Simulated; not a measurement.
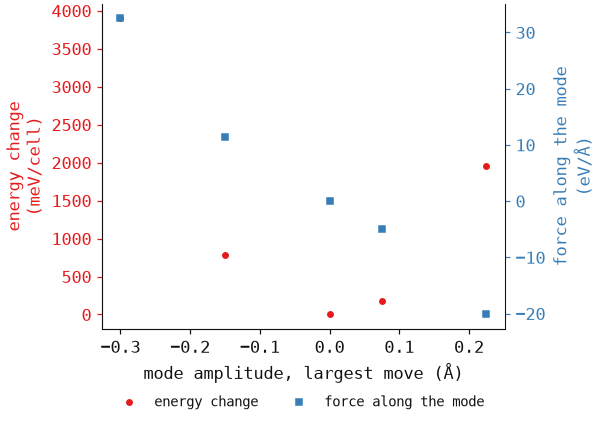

Plotted: energy change and force along the mode against mode amplitude for Ta₂O₅, space group I4/mmm (No. 139).

The given structure:
```yaml
crystal:
  lattice:
    - [-2.62037, 2.62037, 4.79144]
    - [2.62037, -2.62037, 4.79144]
    - [2.62037, 2.62037, -4.79144]
  atoms:
    - { symbol: Ta, position: [0.19664, 0.19664, 0.00000] }
    - { symbol: Ta, position: [0.80336, 0.80336, 0.00000] }
    - { symbol: O, position: [0.00000, 0.00000, 0.00000] }
    - { symbol: O, position: [0.50000, 0.00000, 0.00000] }
    - { symbol: O, position: [0.00000, 0.50000, 0.00000] }
    - { symbol: O, position: [0.00000, 0.00000, 0.50000] }
    - { symbol: O, position: [0.50000, 0.50000, 0.50000] }
```

Displacement pattern for amplitude 1 (x, y, z for each atom, in the order of the cell):
| atom | x | y | z |
| --- | --- | --- | --- |
| Ta1 | 0.02 | 0.05 | 0.00 |
| Ta2 | 0.02 | 0.05 | 0.00 |
| O3 | 0.00 | 0.01 | 0.00 |
| O4 | 0.63 | 0.01 | −0.06 |
| O5 | 0.63 | 0.01 | 0.06 |
| O6 | −0.83 | −0.54 | 0.14 |
| O7 | −0.83 | −0.54 | −0.14 |

Calculation: a normal mode of the cell frozen into a crystal at growing amplitude, by plane-wave density functional theory with PAW datasets, free energies less that of the undisturbed cell; scalar-relativistic. Level: PBEsol, no spin polarisation.

- wave cutoff: 420 eV
- k mesh: 8×8×8
- occupations: Gaussian
- smearing width: 0.05 eV
- k shift: (0, 0, 0) (mesh steps)
- start: relaxed

**Is the given structure stable along this path?**

Yes: the energy rises on both sides of the starting structure, which is therefore a minimum along this path.

**What does the force along the mode do across the range?**

It falls from 32.5 eV/Å at mode amplitude −0.300 Å to −20.2 eV/Å at 0.225 Å, and changes sign near 0.00 Å.

Caveats: atoms far too close at some points of the scan.

Cost: 5 of the runs behind this (PBEsol single point; inputs of 7 atoms) needed 20 to 32 s of wall time each (median 30 s), on 2 threads of Arm Neoverse N1 or Arm Neoverse V2. Launch command: `dft run input.yaml --threads 2 --pin off --max-ram 5120MiB --backend cpu --events-out ev --progress --plain --runs-dir out`. The hosts were shared with other jobs. The program was a development build.
